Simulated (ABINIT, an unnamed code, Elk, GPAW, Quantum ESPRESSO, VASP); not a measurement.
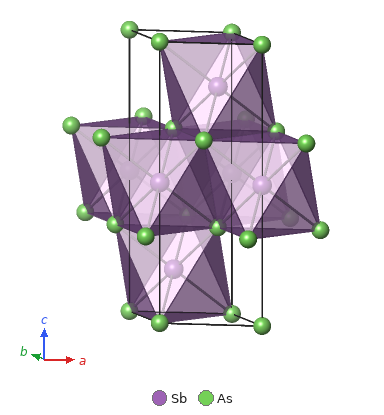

SbAs, space group R-3m (No. 166), a = 4.025 Å, b = 4.025 Å, c = 10.837 Å, α = 90.00°, β = 90.00°, γ = 120.00° (25.35 Å³/atom). A polyhedral rendering, viewed slightly off an axis. The wireframe shows the conventional unit cell. A few atoms beyond the faces are included. The cell is a structure as deposited in the Crystallography Open Database. Other forms of this composition are known.

The cell was scaled uniformly, at fixed shape and fractional positions, in six programs or potential sets. Alike in all runs: functional PBE; k mesh 8 × 8 × 8 on the run's cell of 2 atoms; occupations fermi-dirac, width 0.05 eV; no spin polarisation; no spin-orbit coupling.

Energies from GPAW (PAW data 1.2.1):

| volume (Å³/atom) | E − E(lowest point) (meV/atom) |
| --- | --- |
| 23.826 | 8.52 |
| 24.333 | 1.83 |
| 24.840 | 0.00 |
| 25.347 | 2.49 |
| 25.854 | 8.81 |
| 26.361 | 18.54 |
| 26.868 | 31.30 |

**Fit a third-order Birch-Murnaghan equation of state to these points.**

V0 = 24.79 Å³/atom, B0 = 67.4 GPa and B0′ = 4.8. V0 lies 2.2 % below the volume of the cell as given.

The same fit in all programs:

| program | V0 (Å³/atom) | B0 (GPa) | B0′ |
| --- | --- | --- | --- |
| GPAW (PAW data 1.2.1) | 24.79 | 67.4 | 4.8 |
| Elk (all-electron) | 24.87 | 66.9 | 4.8 |
| Quantum ESPRESSO (SSSP 1.3 efficiency) | 24.89 | 67.0 | 4.8 |
| ABINIT (JTH PAW PBE v2.0) | 24.87 | 67.0 | 4.8 |
| VASP (PBE potentials, release 64 Sb, As) | 24.86 | 67.6 | 4.8 |
| unnamed-code LAPW (all-electron) | ? | ? | ? |

**What does unnamed-code LAPW (all-electron) give?**

V0 = 24.87 Å³/atom, B0 = 66.9 GPa and B0′ = 4.7. The other rows span 24.79 to 24.89 Å³/atom and 66.9 to 67.6 GPa.

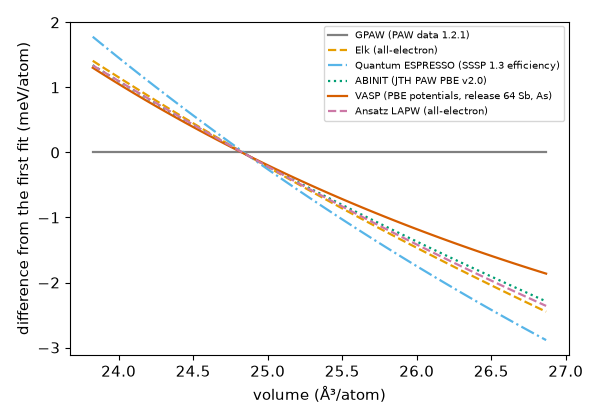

Each fitted curve, counted from its own minimum, less that of GPAW (PAW data 1.2.1). With one functional throughout, the spread comes from potentials, basis sets and numerical settings; B0′ is uncertain by a few tenths over so narrow a range.

Caveat: the cell was scaled at fixed shape and fractional positions, which overstates the stiffness of a crystal with free parameters, most of all of layers and chains.

The runs:

- GPAW: started by `OMP_NUM_THREADS=1 python run.py`.
- Elk: started by `OMP_NUM_THREADS=4 elk`.
- Quantum ESPRESSO: started by `OMP_NUM_THREADS=1 pw.x -in pw.in > pw.out`.
- ABINIT: started by `abinit run.abi > log 2>&1`.
- VASP: started by `mpirun -np 1 vasp_std > vasp.out`.
- unnamed code: 44 s of wall time on 1 thread of an AMD EPYC 9R45 (Zen 5).

Time is that of a single run on a host shared with other jobs, which can slow it. The unnamed code's time covers its whole scan over volumes. A run may also have computed things that aren't shown. The unnamed code was a development build. The version of Quantum ESPRESSO was 7.5.
